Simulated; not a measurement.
Start from this file.

Space group R-3c:H (No. 167). a = 5.487 Å, b = 5.487 Å, c = 14.510 Å, α = 90.00°, β = 90.00°, γ = 120.00°
```csv
atom,site,symmetry,x,y,z
In,12c,3.,0.6667,0.3333,0.1912
O,18e,.2,0.9626,0.3333,0.0833
```

Q: Say what kind of structure these coordinates give.

A: The solid is In$_{2}$O$_{3}$. It belongs to space group R-3c (No. 167) and has a rhombohedral (trigonal R) lattice. The prototype is corundum. It has 30 atoms to the cell (12 In, 18 O). Each In atom has six O at 2.12 to 2.26 Å around it. The neighbours of O are four In at 2.12 to 2.26 Å. The bonds build a three-dimensional framework.

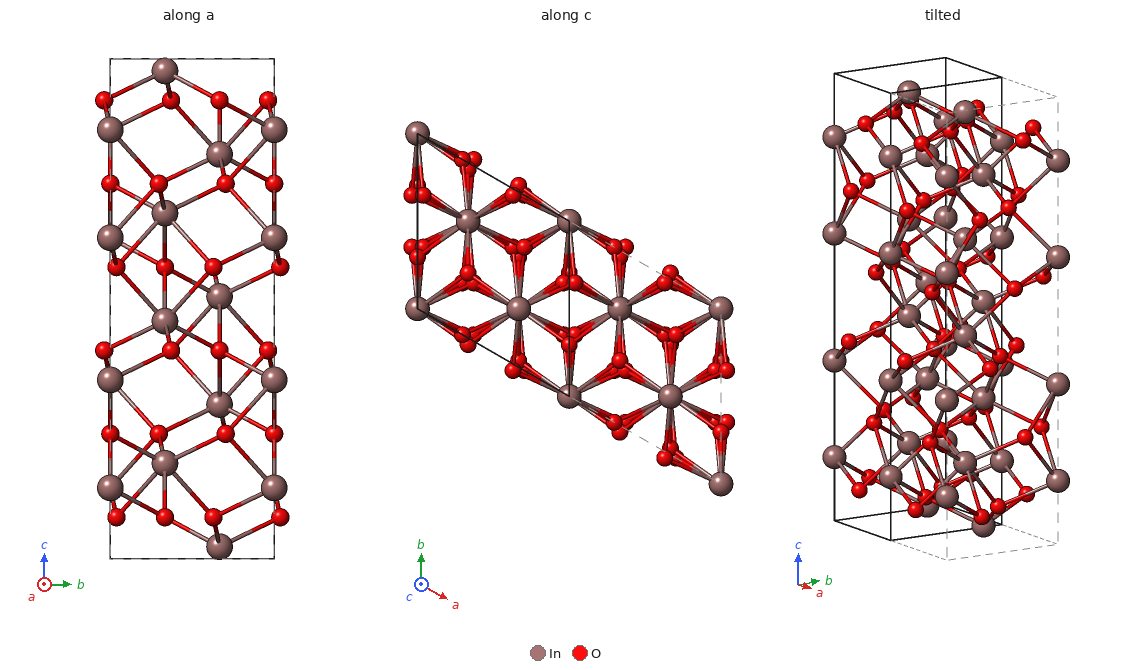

Shown here is a ball-and-stick view of the crystal, taken along the a axis, along the c axis and slightly off an axis. A 2×1×1 array of cells is drawn; the conventional unit cell has the solid edges. Colours: indium brown, oxygen red.

The model was built from a structure as deposited in the Crystallography Open Database. The atoms were relaxed in a fixed cell with the program, DFT, PBE, plane-wave PAW, scalar-relativistic.

At this level of theory the cell isn't at rest (compressed, at 8 GPa), so its distances can differ from those at equilibrium, the more so the softer the solid.

The run behind this (10 atoms in its input) took 17 s on one thread of Arm Neoverse V2. Launch command: `dft run input.yaml --threads 1 --pin off --max-ram 3072MiB --backend cpu --events-out ev --progress --plain --runs-dir out`. The host was shared, so the time is rough. The program was a development build.
